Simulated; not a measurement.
Nudged elastic band of C₃₂H (part 2 of 2)

The same run, continued: C₃₂H (defect cell, 33 atoms in the cell); DFT PBE+D3(BJ), scalar-relativistic, plane waves, PAW, no spin polarisation; cutoff 420 eV, 4×4×4 k-mesh, Gaussian smearing of 0.1 eV. The structure derives from a Materials Project entry. It belongs to a series of runs on one base structure; here: climbing-image band for the jump of H by 0.65 A.

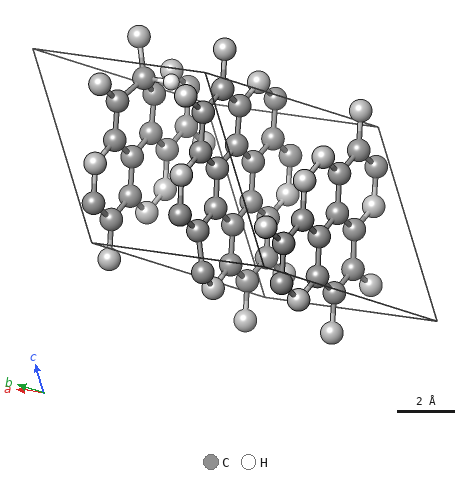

The structure as given in the input (ball-and-stick view of the cell of the calculation, seen at an oblique angle; neighbours outside the cell are drawn fainter). An atom can appear more than once, as a periodic image.

```
SCF converged after 7 iterations
Free energy (F): -8048.453662 eV
Harris-Foulkes:  -8048.453662 eV  (|F-HF|=1.25e-8)
Internal energy: -8048.439479 eV  (E = F + TS)
E sigma→0 (E₀):  -8048.446571 eV
Entropy (-TS):   -0.014183 eV (-0.430 meV/atom)
Fermi energy:    6.536003 eV
--- Per-component energies (eV) ---
  E_band       = -347.701765
  E_kinetic    = 2924.850769
  E_local      = -5427.462899  (includes V_loc(G=0)·N_el)
  E_nonlocal   = 874.576284
  E_hartree    = 1706.448111
  E_xc         = -1545.651948
  E_vxc        = -1914.351482  (∫ρ·V_xc dr)
  E_paw        = -3179.403397  (= ΣΔE_a)
  E_vpaw       = -218.209402  (= ΣTr[D̂ρ^β])
  E_aug_tail   = -0.000752  (compensation charges beyond the density's cutoff)
  E_ewald      = -3397.053590
  E_disp       = -4.742058  (pairwise vdW)
  E_smearing   = -0.014183  (= −TS)
  E_closure    = 0.000000  (closes the sum)
  Σ components = -8048.453662   (vs F -8048.453662, Δ=0.00e0)
--- Forces (eV/Å), atoms counted from 1 ---
  atom   1  C     -0.00362317     0.00474103     0.00004658
  atom   2  C     -0.00362581     0.00473885    -0.00004668
  atom   3  C      0.00263252    -0.00188089    -0.00050139
  atom   4  C      0.00263094    -0.00187899     0.00050159
  atom   5  C     -0.00000322     0.00361876     0.00059590
  atom   6  C     -0.00000354     0.00362101    -0.00059730
  atom   7  C      0.00382915     0.00397666    -0.00001893
  atom   8  C      0.00382980     0.00397952     0.00001821
  atom   9  C      0.00362911     0.00471716    -0.00005276
  atom  10  C      0.00362812     0.00471749     0.00005191
  atom  11  C     -0.00382228     0.00395422    -0.00002423
  atom  12  C     -0.00382302     0.00395909     0.00002384
  atom  13  C     -0.00002167     0.00257742     0.00160239
  atom  14  C     -0.00002035     0.00257617    -0.00159705
  atom  15  C     -0.00264381    -0.00187249    -0.00050508
  atom  16  C     -0.00264306    -0.00186971     0.00050564
  atom  17  C      0.00139144    -0.00097441    -0.00047508
  atom  18  C      0.00140043    -0.00097218     0.00047569
  atom  19  C     -0.00054789    -0.00264966     0.00013662
  atom  20  C     -0.00054743    -0.00264581    -0.00013643
  atom  21  C     -0.00139879    -0.00095539     0.00046536
  atom  22  C     -0.00139001    -0.00096027    -0.00046576
  atom  23  C     -0.00001173    -0.00456923    -0.00106156
  atom  24  C     -0.00001362    -0.00456526     0.00106139
  atom  25  C     -0.00618022    -0.00657524    -0.00018064
  atom  26  C     -0.00616810    -0.00656489     0.00017967
  atom  27  C      0.00055349    -0.00264489    -0.00013878
  atom  28  C      0.00055817    -0.00264727     0.00013901
  atom  29  C      0.00618849    -0.00659394     0.00015223
  atom  30  C      0.00620029    -0.00660281    -0.00015262
  atom  31  C     -0.00000781     0.00531769    -0.00041393
  atom  32  C     -0.00000487     0.00533264     0.00041393
  atom  33  H      0.00002843    -0.00040562    -0.00000992
  max |Σ_I F_I| component: 8.17e-6 eV/Å
--- Band table (eV; the first three rows and the last of 36) ---
  k-point 0: bands = ["-13.2212", "-11.9063", "-11.8914", "-11.5527", "-11.5193", "-10.7467", "-10.6644", "-10.6351", "-10.6052", "-8.9475", "-8.8827", "-7.9640", "-7.7921", "-7.7672", "-6.8827", "-6.8512", "-6.8353", "-6.7622", "-6.7226", "-5.9653", "-5.9552", "-4.2727", "-4.1565", "-3.2689", "-3.2607", "-2.8969", "-2.6753", "-2.6243", "-2.5950", "-2.5632", "-2.5500", "-1.5053", "-1.0076", "-0.9350", "-0.5901", "-0.4370", "-0.3694", "-0.3265", "-0.2695", "-0.2423", "-0.2114", "0.0065", "0.0161", "0.0343", "0.0523", "0.2204", "0.2325", "1.2907", "1.2920", "1.3816", "1.4021", "2.3841", "2.4403", "2.4730", "2.4783", "2.5736", "3.2884", "3.3593", "3.6344", "4.2388", "4.2914", "4.3513", "4.5697", "4.9272", "6.0698", "6.9175", "7.2405", "7.4529", "8.7136", "9.4908", "9.6923", "9.8193", "11.1235", "11.6170", "12.0061", "12.0300", "12.0629", "13.1551", "13.3985", "13.4635", "13.4812", "13.5170", "13.6107", "13.8599", "13.9778", "14.1532", "14.2541", "14.5141", "14.5981", "14.6589", "14.7246", "15.2932", "15.3079", "15.4053", "15.6276", "15.6300", "15.7038", "15.7267"]
  k-point 1: bands = ["-13.0593", "-12.2849", "-12.1024", "-11.7703", "-11.1999", "-10.6879", "-10.6625", "-10.3284", "-9.7982", "-9.2780", "-8.9256", "-8.7728", "-8.1008", "-7.8036", "-7.7435", "-7.1621", "-6.5100", "-5.8317", "-5.6273", "-5.3802", "-5.3425", "-5.2865", "-4.5093", "-3.7821", "-3.5750", "-3.1656", "-2.8071", "-2.6987", "-2.5888", "-2.0398", "-1.7939", "-1.3857", "-1.3302", "-1.1595", "-1.0908", "-0.8812", "-0.6884", "-0.6141", "-0.2601", "-0.2324", "0.0231", "0.0953", "0.5192", "0.5529", "0.5641", "0.6649", "0.7222", "0.9746", "0.9985", "1.2194", "1.7967", "2.1560", "2.1930", "2.4043", "2.7728", "2.8107", "2.9962", "3.2486", "3.3471", "3.7348", "3.8548", "4.1786", "4.5453", "5.2326", "6.2052", "7.3210", "7.7411", "8.3405", "8.4362", "9.2844", "9.9455", "9.9544", "10.6462", "10.8472", "11.4570", "11.8342", "11.8694", "12.3616", "13.1231", "13.5547", "13.9418", "13.9823", "14.1024", "14.1121", "14.2721", "14.5937", "14.6765", "14.7140", "14.8354", "14.9120", "14.9372", "15.1320", "15.2040", "15.2897", "15.3575", "15.4791", "15.7517", "15.8893"]
  k-point 2: bands = ["-12.6132", "-12.5326", "-12.3592", "-12.3466", "-10.4319", "-10.3627", "-10.2209", "-10.1768", "-9.7189", "-9.6524", "-9.5140", "-9.4859", "-7.7795", "-7.6975", "-7.5647", "-7.5597", "-6.0988", "-6.0233", "-5.9242", "-5.9058", "-4.2742", "-4.1547", "-4.0950", "-4.0449", "-3.5966", "-3.4637", "-3.4291", "-3.3586", "-2.2685", "-2.2078", "-2.1227", "-2.1082", "-1.7954", "-1.1007", "-0.7449", "-0.7286", "-0.6953", "-0.6875", "0.2238", "0.2476", "0.2480", "0.2733", "0.3327", "0.3473", "0.5355", "1.1112", "1.2192", "1.2594", "1.2775", "1.5049", "1.8911", "2.1165", "2.1246", "2.1493", "2.1939", "2.3069", "2.6832", "2.7388", "3.4187", "3.4657", "3.6050", "4.1702", "5.1221", "5.1900", "6.3241", "7.4890", "8.3522", "8.4872", "8.5513", "9.5636", "10.0587", "10.3226", "10.5329", "10.5415", "11.0765", "11.0808", "11.3174", "11.5056", "12.8574", "13.6973", "14.1025", "14.2840", "14.5018", "14.5394", "14.6228", "14.6495", "14.8550", "15.0069", "15.0301", "15.0435", "15.1403", "15.3315", "15.4989", "15.5563", "15.6333", "15.6366", "15.7677", "15.9270"]
  k-point 35: bands = ["-12.8720", "-12.7973", "-11.4422", "-11.3720", "-11.3550", "-11.3215", "-10.6697", "-10.6387", "-9.2995", "-9.2533", "-9.2376", "-9.2130", "-7.6720", "-7.6017", "-6.7790", "-6.7246", "-6.5973", "-6.5602", "-5.7720", "-5.7303", "-5.0629", "-5.0230", "-5.0026", "-4.9944", "-3.9522", "-3.9461", "-2.2242", "-2.0936", "-1.7404", "-1.1415", "-1.1330", "-1.1242", "-1.0953", "-1.0665", "-1.0211", "-0.7876", "-0.6372", "-0.6270", "-0.1521", "-0.1168", "-0.0921", "-0.0635", "0.0303", "0.3939", "0.4164", "0.4228", "0.4929", "0.7888", "0.9228", "0.9443", "1.4126", "1.6592", "2.2787", "2.3321", "2.6396", "2.7918", "2.7955", "3.0845", "3.1649", "3.1773", "4.0511", "4.4404", "5.3584", "5.7616", "6.5734", "6.9722", "7.5748", "7.9898", "8.6654", "9.2367", "9.3800", "9.4340", "10.9024", "11.6475", "12.2476", "12.4893", "12.9928", "13.0200", "13.1008", "13.2138", "14.0667", "14.2063", "14.2332", "14.2337", "14.3454", "14.3636", "14.3780", "14.5257", "14.8709", "14.9199", "14.9987", "15.1398", "15.2486", "15.3369", "15.5801", "15.7015", "15.8445", "15.8803"]
this run last wrote the band of iteration 5 to [file]
--- NEB band (7 images, 5 band iterations, 255 SCF iterations) ---
  forward barrier  = 0.476466 eV
  backward barrier = 0.476466 eV
  lagrangian_above_aufbau_ev (what the smearing adds, to first order; not taken off the barriers): saddle image -0.004771 eV, end points -0.012341 and -0.012341 eV
  climbing image's point = of an order that was not read
  energies are F+E_penalty+E_count in eV, relative to image 0
  image     s (Å)  Δ vs image 0  max|band force component| (eV/Å)
      0    0.0000      0.000000                                 —
      1    0.2087      0.031966                          1.440e-2
      2    0.4174      0.215720                          3.672e-2
  *   3    0.6258      0.476466                          6.603e-3
      4    0.8343      0.215718                          3.672e-2
      5    1.0429      0.031966                          1.439e-2
      6    1.2517      0.000000                                 —
  climbing-image geometry (image 3):
  cell:  # Å, volume = 300.2944 Å³
    - [0.0, 0.0, 7.1348525476]
    - [-4.9294762873, 4.2690516923, 3.5674262738]
    - [-4.9294762874, -4.2690516922, 3.5674262738]
  atoms:
    - { symbol: C, position: [0.381469840749343, 0.5412453338151386, 0.7086374802702954] }
    - { symbol: C, position: [0.8686473205113059, 0.5412453451227068, 0.7086374920524103] }
    - { symbol: C, position: [0.25695860228626555, 0.9175966670397437, 0.5831834631742642] }
    - { symbol: C, position: [0.7422612614873545, 0.9175966652839513, 0.5831834780604275] }
    - { symbol: C, position: [0.12850036987236452, 0.29237921643102677, 0.45761371953937785] }
    - { symbol: C, position: [0.6215066922342548, 0.2923792093245734, 0.45761372403839196] }
    - { symbol: C, position: [0.004074453423275948, 0.6673640792363026, 0.33409413380870157] }
    - { symbol: C, position: [0.4944673341132635, 0.6673640697540262, 0.3340941336353035] }
    - { symbol: C, position: [0.36853847131796647, 0.04135556121824578, 0.2087475896941458] }
    - { symbol: C, position: [0.881358361436047, 0.04135557475609167, 0.2087476021414531] }
    - { symbol: C, position: [0.2555406140806775, 0.41589896123884273, 0.08262877750718065] }
    - { symbol: C, position: [0.7459316321481686, 0.4158989607442206, 0.08262878505943386] }
    - { symbol: C, position: [0.16647755353552218, 0.7915184297310415, 0.9584746898500432] }
    - { symbol: C, position: [0.5835294591641261, 0.7915184280147372, 0.9584746921603633] }
    - { symbol: C, position: [1.0077450605067613, 0.16680946857092827, 0.8323962424819085] }
    - { symbol: C, position: [0.49304922436750126, 0.16680945255143753, 0.8323962472119537] }
    - { symbol: C, position: [0.4984961246110901, 0.3334770733381517, 0.6661443119651917] }
    - { symbol: C, position: [0.0018824538295398319, 0.3334770900825408, 0.6661443245385705] }
    - { symbol: C, position: [0.38032906274287526, 0.7087052746233378, 0.5416341014513011] }
    - { symbol: C, position: [0.8693315443242888, 0.7087052775653234, 0.5416341165772808] }
    - { symbol: C, position: [0.25151181264796885, 0.08384859919767446, 0.4165159053645223] }
    - { symbol: C, position: [0.7481236606740167, 0.08384861425563525, 0.41651591997275117] }
    - { symbol: C, position: [0.1307211979676866, 0.45844557057589785, 0.29154732128635114] }
    - { symbol: C, position: [0.6192859054494592, 0.4584455602798747, 0.29154732992310667] }
    - { symbol: C, position: [0.4843416234858968, 0.8340967706918472, 0.1691639784343975] }
    - { symbol: C, position: [0.012397626343024548, 0.8340967807864559, 0.1691640129638936] }
    - { symbol: C, position: [0.3696791058528877, 0.2083589098610534, 0.04128762305160656] }
    - { symbol: C, position: [0.8806743383949502, 0.20835892612430892, 0.04128762646603765] }
    - { symbol: C, position: [0.26566663315276506, 0.5808291187547729, 0.9158961613706278] }
    - { symbol: C, position: [0.7376080789804994, 0.5808291513399167, 0.9158961699962254] }
    - { symbol: C, position: [0.1406737429458259, 0.9602767640148484, 0.7897161795408041] }
    - { symbol: C, position: [0.6093333328735737, 0.9602767365687032, 0.7897162111954452] }
    - { symbol: H, position: [0.37500218683945363, -0.20960301269335638, -0.04040153758376577] }
```

## The last band as extended XYZ (Å, eV, eV/Å)
```
33
Lattice="0.0000 0.0000 7.1349 -4.9295 4.2691 3.5674 -4.9295 -4.2691 3.5674" Properties=species:S:1:pos:R:3:forces:R:3 image=0 energy=-8048.93013
C    -6.1660   -0.7111    7.1490   -0.0003   0.0003   0.0001
C    -6.1585   -0.7192   10.7051    0.0000  -0.0006   0.0000
C    -7.3967    1.4212    7.1547    0.0001  -0.0003   0.0001
C    -7.4004    1.4349   10.7008   -0.0004   0.0003  -0.0002
C    -3.6971   -0.7129    3.5960    0.0000  -0.0004   0.0001
C    -3.6971   -0.6975    7.1591    0.0002  -0.0003   0.0002
C    -4.9356    1.4163    3.5521    0.0008   0.0006  -0.0002
C    -4.9390    1.4279    7.1415   -0.0007  -0.0001   0.0000
C    -1.2357   -0.7192    3.5697    0.0004  -0.0009   0.0002
C    -1.2283   -0.7111    7.1491    0.0002   0.0004   0.0001
C    -2.4586    1.4163    3.5520   -0.0006   0.0007  -0.0003
C    -2.4551    1.4279    7.1420    0.0005  -0.0001  -0.0003
C    -8.6266   -0.7151    7.1148    0.0000   0.0002  -0.0011
C    -8.6265   -0.7088   10.3725    0.0002  -0.0004  -0.0033
C    -4.9270   -2.8479   10.7223    0.0002  -0.0003   0.0001
C    -4.9232   -2.8342    7.1332    0.0006   0.0000  -0.0002
C    -4.9295   -1.4133    7.1615   -0.0005   0.0004   0.0002
C    -4.9254   -1.4270    3.5997    0.0003  -0.0005   0.0001
C    -6.1689    0.7111    7.1612   -0.0006  -0.0001   0.0003
C    -6.1602    0.7137   10.6863    0.0005   0.0002   0.0000
C    -2.4688   -1.4269    3.5994   -0.0001  -0.0007   0.0001
C    -2.4647   -1.4133    7.1616    0.0005   0.0005   0.0002
C    -3.6971    0.7054    3.5664    0.0002  -0.0002   0.0000
C    -3.6971    0.7177    7.1349    0.0003   0.0000  -0.0002
C    -4.9594    2.8316    7.0971   -0.0011   0.0003   0.0002
C    -4.9334    2.8441    3.5472    0.0010   0.0000   0.0001
C    -1.2341    0.7137    3.5512   -0.0002   0.0003   0.0000
C    -1.2253    0.7111    7.1615    0.0006  -0.0001   0.0002
C    -7.3903   -1.4249    7.1147   -0.0006  -0.0002  -0.0002
C    -7.3642   -1.4375   10.6652    0.0008   0.0001  -0.0004
C    -8.6266    0.7083    7.1331    0.0000  -0.0005   0.0001
C    -8.6266    0.7492   10.6612   -0.0003   0.0013  -0.0002
H     1.2333   -0.7144    2.1079   -0.0019   0.0003   0.0038
33
Lattice="0.0000 0.0000 7.1349 -4.9295 4.2691 3.5674 -4.9295 -4.2691 3.5674" Properties=species:S:1:pos:R:3:forces:R:3 image=3 energy=-8048.45366
C    -6.1613   -0.7146    7.1806   -0.0036   0.0047   0.0000
C    -6.1613   -0.7146   10.6565   -0.0036   0.0047   0.0000
C    -7.3981    1.4276    7.1873    0.0026  -0.0019  -0.0005
C    -7.3981    1.4276   10.6498    0.0026  -0.0019   0.0005
C    -3.6971   -0.7054    3.5924    0.0000   0.0036   0.0006
C    -3.6971   -0.7054    7.1099    0.0000   0.0036  -0.0006
C    -4.9367    1.4227    3.6017    0.0038   0.0040   0.0000
C    -4.9367    1.4227    7.1006    0.0038   0.0040   0.0000
C    -1.2329   -0.7146    3.5217    0.0036   0.0047  -0.0001
C    -1.2329   -0.7146    7.1806    0.0036   0.0047   0.0001
C    -2.4575    1.4227    3.6017   -0.0038   0.0040   0.0000
C    -2.4575    1.4227    7.1006   -0.0038   0.0040   0.0000
C    -8.6265   -0.7127    7.4308    0.0000   0.0026   0.0016
C    -8.6265   -0.7127   10.4064    0.0000   0.0026  -0.0016
C    -4.9256   -2.8414   10.7547   -0.0026  -0.0019  -0.0005
C    -4.9256   -2.8414    7.0824   -0.0026  -0.0019   0.0005
C    -4.9276   -1.4202    7.1228    0.0014  -0.0010  -0.0005
C    -4.9276   -1.4202    3.5795    0.0014  -0.0010   0.0005
C    -6.1635    0.7132    7.1741   -0.0005  -0.0027   0.0001
C    -6.1635    0.7132   10.6630   -0.0005  -0.0026  -0.0001
C    -2.4665   -1.4202    3.5795   -0.0014  -0.0010   0.0005
C    -2.4665   -1.4202    7.1228   -0.0014  -0.0010  -0.0005
C    -3.6971    0.7125    3.6082    0.0000  -0.0046  -0.0011
C    -3.6971    0.7125    7.0941    0.0000  -0.0046   0.0011
C    -4.9455    2.8386    7.0348   -0.0062  -0.0066  -0.0002
C    -4.9455    2.8386    3.6675   -0.0062  -0.0066   0.0002
C    -1.2306    0.7132    3.5282    0.0006  -0.0026  -0.0001
C    -1.2306    0.7132    7.1741    0.0006  -0.0026   0.0001
C    -7.3781   -1.4304    7.2349    0.0062  -0.0066   0.0002
C    -7.3781   -1.4304   10.6022    0.0062  -0.0066  -0.0002
C    -8.6265    0.7281    7.2467    0.0000   0.0053  -0.0004
C    -8.6265    0.7281   10.5905    0.0000   0.0053   0.0004
H     1.2324   -0.7223    1.7837    0.0000  -0.0004   0.0000
33
Lattice="0.0000 0.0000 7.1349 -4.9295 4.2691 3.5674 -4.9295 -4.2691 3.5674" Properties=species:S:1:pos:R:3:forces:R:3 image=6 energy=-8048.93013
C    -6.1585   -0.7192    7.1320    0.0000  -0.0007   0.0000
C    -6.1660   -0.7111   10.6881   -0.0003   0.0003  -0.0001
C    -7.4004    1.4349    7.1364   -0.0004   0.0003   0.0002
C    -7.3967    1.4212   10.6825    0.0001  -0.0004  -0.0001
C    -3.6971   -0.6975    3.5432    0.0002  -0.0002  -0.0002
C    -3.6971   -0.7129    7.1063    0.0000  -0.0003  -0.0001
C    -4.9390    1.4279    3.5607   -0.0007  -0.0001   0.0000
C    -4.9356    1.4163    7.1502    0.0008   0.0006   0.0002
C    -1.2283   -0.7111    3.5531    0.0002   0.0005  -0.0001
C    -1.2357   -0.7192    7.1325    0.0004  -0.0009  -0.0002
C    -2.4551    1.4279    3.5603    0.0005  -0.0001   0.0003
C    -2.4586    1.4163    7.1502   -0.0006   0.0007   0.0003
C    -8.6265   -0.7088    7.4646    0.0002  -0.0004   0.0035
C    -8.6266   -0.7151   10.7223    0.0000   0.0003   0.0011
C    -4.9232   -2.8342   10.7039    0.0006   0.0000   0.0002
C    -4.9270   -2.8479    7.1148    0.0002  -0.0004  -0.0001
C    -4.9254   -1.4270    7.1026    0.0002  -0.0004  -0.0001
C    -4.9295   -1.4133    3.5408   -0.0006   0.0005  -0.0002
C    -6.1602    0.7137    7.1509    0.0006   0.0001   0.0000
C    -6.1689    0.7111   10.6759   -0.0006  -0.0002  -0.0003
C    -2.4647   -1.4133    3.5407    0.0005   0.0006  -0.0002
C    -2.4688   -1.4269    7.1029    0.0000  -0.0006  -0.0001
C    -3.6971    0.7177    3.5673    0.0003  -0.0001   0.0002
C    -3.6971    0.7054    7.1359    0.0002  -0.0001   0.0000
C    -4.9334    2.8441    7.1550    0.0009  -0.0001  -0.0001
C    -4.9594    2.8316    3.6052   -0.0012   0.0004  -0.0002
C    -1.2253    0.7111    3.5407    0.0005  -0.0002  -0.0002
C    -1.2341    0.7137    7.1511   -0.0003   0.0002   0.0000
C    -7.3642   -1.4375    7.1720    0.0009   0.0001   0.0004
C    -7.3903   -1.4249   10.7225   -0.0005  -0.0003   0.0002
C    -8.6266    0.7492    7.1759   -0.0003   0.0013   0.0002
C    -8.6266    0.7083   10.7041    0.0000  -0.0005  -0.0002
H     1.2333   -0.7144    1.4596   -0.0019   0.0003  -0.0038
```

Time and hardware: a run of the PBE+D3(BJ) path search behind this (33 atoms in its input) took 9.1 min (wall time) on 4 threads of Intel Xeon Platinum 8488C (Sapphire Rapids), with a peak memory of 3.7 GiB. Launch command: `dft run input.yaml --threads 4 --pin off --max-ram 8192MiB --backend cpu --events-out ev --progress --plain --runs-dir out`. The host was shared, and the program was a development build.
